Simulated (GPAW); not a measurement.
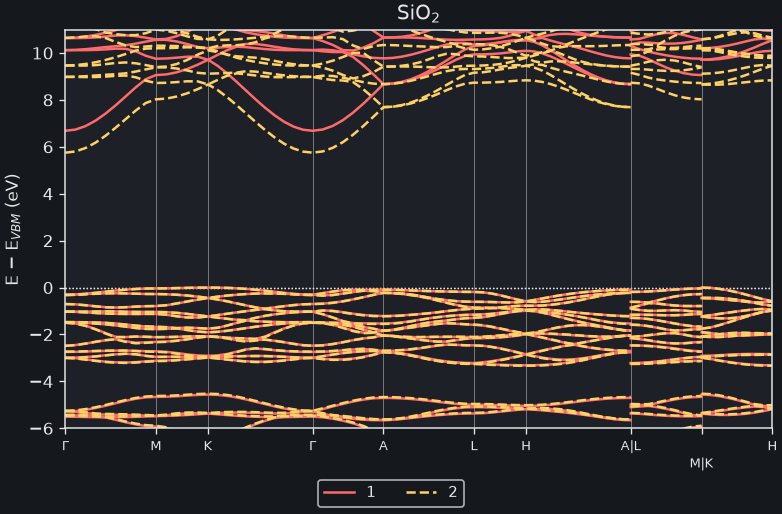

Band structures of SiO₂, space group P3_121 (No. 152), 9 atoms in the cell (a = 4.915 Å, c = 5.431 Å (hexagonal axes)), by two methods on the same cell. Each is counted from its own valence-band top.

Question: Which curve is which? The methods: r2SCAN, LDA.

Answer: 1 is r2SCAN; 2 is LDA. r2SCAN gives a gap of 6.68 eV along the path and LDA gives a gap of 5.75 eV along the path.

Settings. r2SCAN: GPAW PAW data sets (gpaw-data 1.2.1), no spin polarisation, no spin-orbit coupling, 4×4×4 k mesh, 800 eV cutoff, Fermi-Dirac smearing of 0.05 eV (GPAW 26.7.0). LDA: the program's PAW data sets (release 1.2.1) made for this functional, no spin polarisation, no spin-orbit coupling, 4×4×4 k mesh, 800 eV cutoff, Fermi-Dirac smearing of 0.05 eV (GPAW).

Bands are joined in order of energy. LDA, GGA and most meta-GGA functionals understate gaps. r2SCAN: the PAW data sets were made with another functional.

Wall time of the runs with 9 atoms in the input: LDA band structure, 8.2 min on one thread of Arm Neoverse V1; r2SCAN band structure, 19 min on one thread of Arm Neoverse V2. This isn't a like-for-like benchmark. The hosts were shared with other jobs, which can slow a run.
